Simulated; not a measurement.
System: TiO₂, space group I4_1/amd (No. 141).

Structure:
```
CELL_PARAMETERS angstrom
-3.77794 0.00000 0.00000
0.00000 -3.77794 0.00000
0.00000 0.00000 9.58280
ATOMIC_POSITIONS crystal
Ti 0.00000 0.00000 0.87500
Ti 0.50000 0.50000 0.37500
Ti 0.50000 0.00000 0.62500
Ti 0.00000 0.50000 0.12500
O 0.50000 0.50000 0.58230
O 0.00000 0.00000 0.08230
O 0.50000 0.00000 0.83230
O 0.00000 0.50000 0.33230
O 0.50000 0.00000 0.41770
O 0.00000 0.50000 0.91770
O 0.00000 0.00000 0.66770
O 0.50000 0.50000 0.16770
```

How it was computed, with an electronic-structure code: rigid slide of a crystal across a plane by tilting cell vector c, one fault a cell, unrelaxed, by plane-wave density functional theory with PAW datasets, free energies less that of the undisturbed cell; scalar-relativistic. Level: r2SCAN, no spin polarisation.

wave cutoff 500 eV; k mesh 6×6×3; occupations Gaussian; smearing width 0.05 eV; k shift (0, 0, 0) (mesh steps); start relaxed; height of the cut 0 (fraction of cell vector c); slip vector (1, -1) (multiples of cell vectors a and b).

The points at slip 0.5833, 0.6667, 0.75, 0.8333 and 0.9167 follow from computed ones by symmetry.

Describe the result: the fault energy against slip. The slip takes the values 0.0000, 0.0833, 0.1667, 0.2500, 0.3333, 0.4167, 0.5000, 0.5833, 0.6667, 0.7500, 0.8333, 0.9167.

The highest fault energy among the points, a lower bound to the barrier to rigid slip along this vector, is 4080 mJ/m² at slip 0.417; a local minimum of 3960 mJ/m² at slip 0.5 lies on this line, which needn't make it a metastable fault. The spacing at cut is 1.58 Å.

```json
{"slip (fraction of the slip vector)": "0.0000", "fault energy (mJ/m²)": "0.0"}
{"slip (fraction of the slip vector)": "0.0833", "fault energy (mJ/m²)": "587.4"}
{"slip (fraction of the slip vector)": "0.1667", "fault energy (mJ/m²)": "1999.7"}
{"slip (fraction of the slip vector)": "0.2500", "fault energy (mJ/m²)": "3314.1"}
{"slip (fraction of the slip vector)": "0.3333", "fault energy (mJ/m²)": "4004.4"}
{"slip (fraction of the slip vector)": "0.4167", "fault energy (mJ/m²)": "4082.2"}
{"slip (fraction of the slip vector)": "0.5000", "fault energy (mJ/m²)": "3963.0"}
{"slip (fraction of the slip vector)": "0.5833", "fault energy (mJ/m²)": "4082.2"}
{"slip (fraction of the slip vector)": "0.6667", "fault energy (mJ/m²)": "4004.4"}
{"slip (fraction of the slip vector)": "0.7500", "fault energy (mJ/m²)": "3314.1"}
{"slip (fraction of the slip vector)": "0.8333", "fault energy (mJ/m²)": "1999.7"}
{"slip (fraction of the slip vector)": "0.9167", "fault energy (mJ/m²)": "587.4"}
```

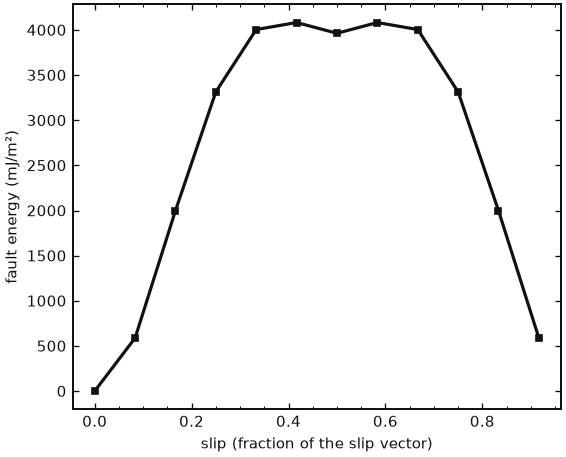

Note: odd k mesh can miss points on the zone edge.

Timing: 7 of the runs behind this (r2SCAN single point; inputs of 12 atoms) took 7.4 to 21 s of wall time each (median 17 s), on 2 threads of Intel Xeon 6975P-C (Granite Rapids). Launch command: `dft run input.yaml --threads 2 --pin off --max-ram 5120MiB --backend cpu --events-out ev --progress --plain --runs-dir out`. The hosts were shared with other jobs. The program was a development build.
